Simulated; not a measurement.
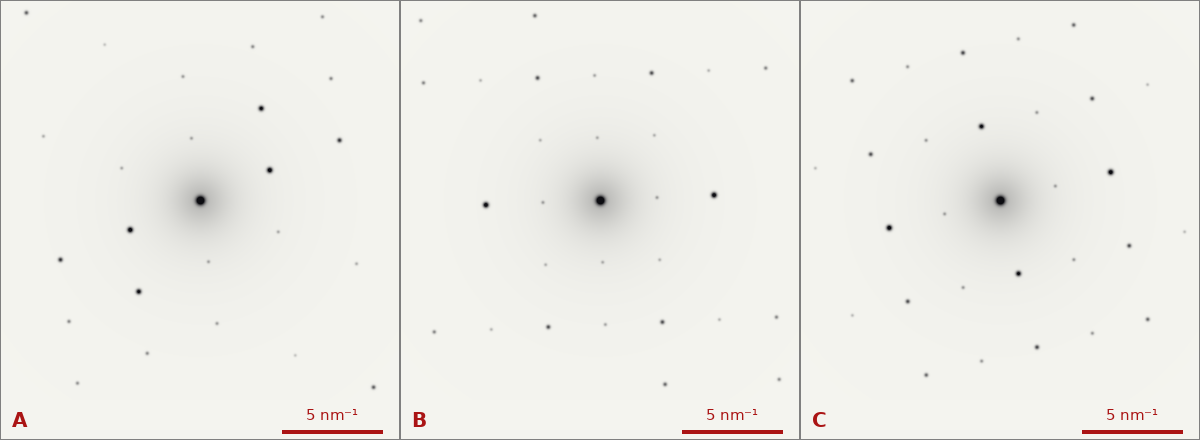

The patterns are kinematic simulations for 300 kV electrons (no multiple scattering; isotropic B = 0.5 Å²).

All three come from Ca₃BN₃, space group P4/mmm (No. 123), a = 3.50 Å, c = 8.00 Å. Structure: coordinates from a relaxation (final pressure about 5 GPa) with DFT, PAW plane waves, pbe.

| atom | site | symmetry | x | y | z |
| --- | --- | --- | --- | --- | --- |
| N | 2g | 4mm | 0.0000 | 0.0000 | 0.3316 |
| Ca | 2h | 4mm | 0.5000 | 0.5000 | 0.2785 |
| N | 1c | 4/mmm | 0.5000 | 0.5000 | 0.0000 |
| Ca | 1a | 4/mmm | 0.0000 | 0.0000 | 0.0000 |
| B | 1b | 4/mmm | 0.0000 | 0.0000 | 0.5000 |

> Assign the zone axes [101], [201], [211] to A, B and C.

A is [211]: oblique net of 0 -1 1 (weak) at d = 3.21 Å and -1 0 2 at d = 2.64 Å, at 74.7°. B is [101]: rectangular net of 0 1 0 (weak) at d = 3.50 Å and 1 0 -1 (weak) at d = 3.21 Å, at 90.0°. C is [201]: rectangular net of 0 1 0 (weak) at d = 3.50 Å and 1 0 -2 at d = 2.64 Å, at 90.0°.

The run behind this (7 atoms in its input) took 23 s of wall time on 2 threads of Arm Neoverse V1. Command: `dft run input.yaml --threads 2 --pin off --max-ram 3584MiB --backend cpu --events-out ev --progress --plain --runs-dir out`. The host was shared, and the program was a development build.
